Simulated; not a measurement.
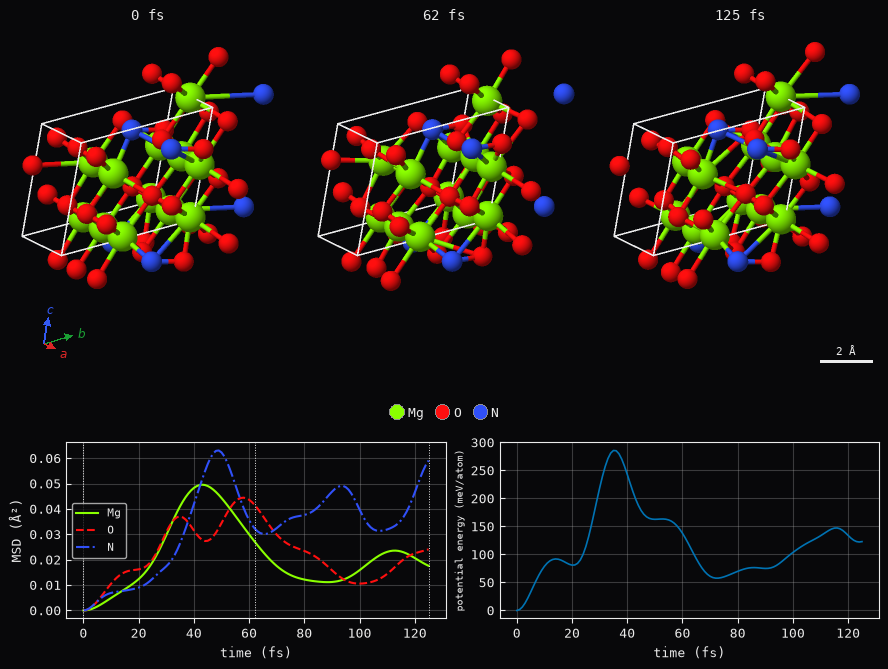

A Born-Oppenheimer molecular dynamics run of MgO with an interstitial N (17 atoms in the cell), of which 125 fs are on record. Frames and the history of the run. The picture is a ball-and-stick view of the reduced simulation cell, seen slightly off an axis. Bonds to atoms that aren't drawn are left out. Lengths and directions refer to the drawn axes.

The calculation used an electronic-structure code, DFT LDA, scalar-relativistic, plane waves, PAW. Set-up: plane-wave cutoff 420 eV; k-point mesh 2 × 2 × 2; Fermi-Dirac smearing 0.05 eV; spin collinear; low-accuracy preset; Nosé-Hoover thermostat (NVT); set temperature 900 K; time step 1 fs; thermostat time 10.0 fs.

What do the frames and curves show?

The mean temperature in the second half is 872 K (standard deviation 153 K). The potential energy is still drifting at the end, so the run hasn't reached equilibrium. The potential energy in the second half lies on average 97.8 meV per atom above the first frame. In the second half of the run the atoms are, in the root-mean-square, this far from where they began (common drift taken out): N 0.20 Å, O 0.14 Å, Mg 0.13 Å. That is small against the typical shortest distance between atoms in the first frame, about 1.8 Å: the atoms vibrate about their sites and the arrangement holds. The thermostat's time constant is so short that it disturbs the motion. The run was cut off by its time limit after 125 steps.

Limits of the set-up: the program's low-accuracy preset was used; the periodic images lie only 5.5 Å apart, so the values are limited by the cell's size.

The run took 28 min on 1 thread of Arm Neoverse V1 (shared host), peak memory 0.45 GiB.

PAW datasets: the set soft_1.
